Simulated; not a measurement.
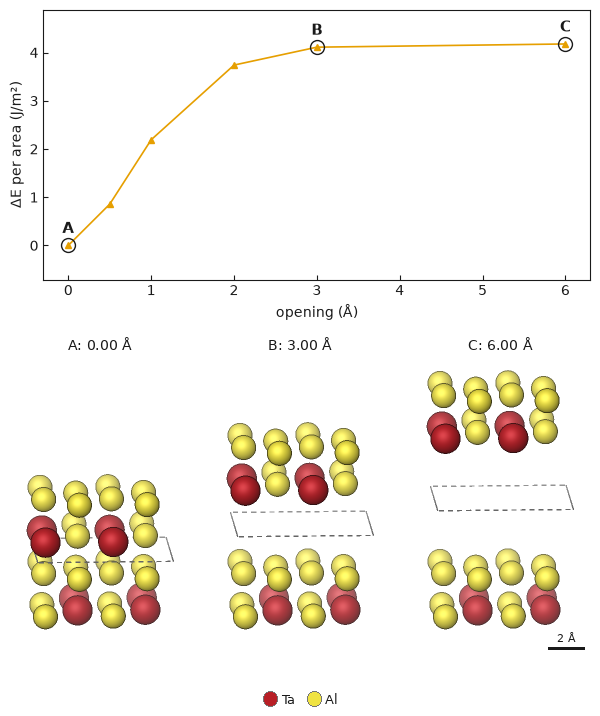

Energy scan for crystalline TaAl3 (I4/mmm), in which the crystal is pulled apart rigidly along the normal of the (0 0 1) plane of the conventional cell, at a cut between a plane of Al below and one of Al/Ta above, 2.14 Å apart. One cut stands in each cell, which starts 17.1 Å high; nothing is relaxed, and the dashed outline marks the cut. The lettered frames are marked on the plot. A spheres-only model of the layers on both sides of the cut, seen from the side, nearly along the cut plane.

Level of theory: DFT PBE, scalar-relativistic, plane waves, PAW. Settings: plane-wave cutoff 420 eV; k-point mesh 12 × 12 × 3; occupations gaussian; smearing width 0.15 eV; no spin polarisation. Energies (free energies at the smearing named) are counted from the relaxed crystal.

> Describe the profile.

At the widest opening, 6.00 Å, the energy has risen by 4.177 J/m², where the curve has levelled off: this is the ideal work of separation, the sum of the two unrelaxed surface energies of a slab 17.1 Å thick. The steepest rise lies between 0.50 Å and 1.00 Å, with a mean traction of about 27 GPa.

Run times: 6 of the runs behind this (PBE single point; inputs of 16 atoms) took 35 to 72 s of wall time each (median 43 s), on 2 threads of Arm Neoverse V1. Launch command: `dft run input.yaml --threads 2 --pin off --max-ram 5120MiB --backend cpu --events-out ev --progress --plain --runs-dir out`. The hosts were shared, and the program was a development build.
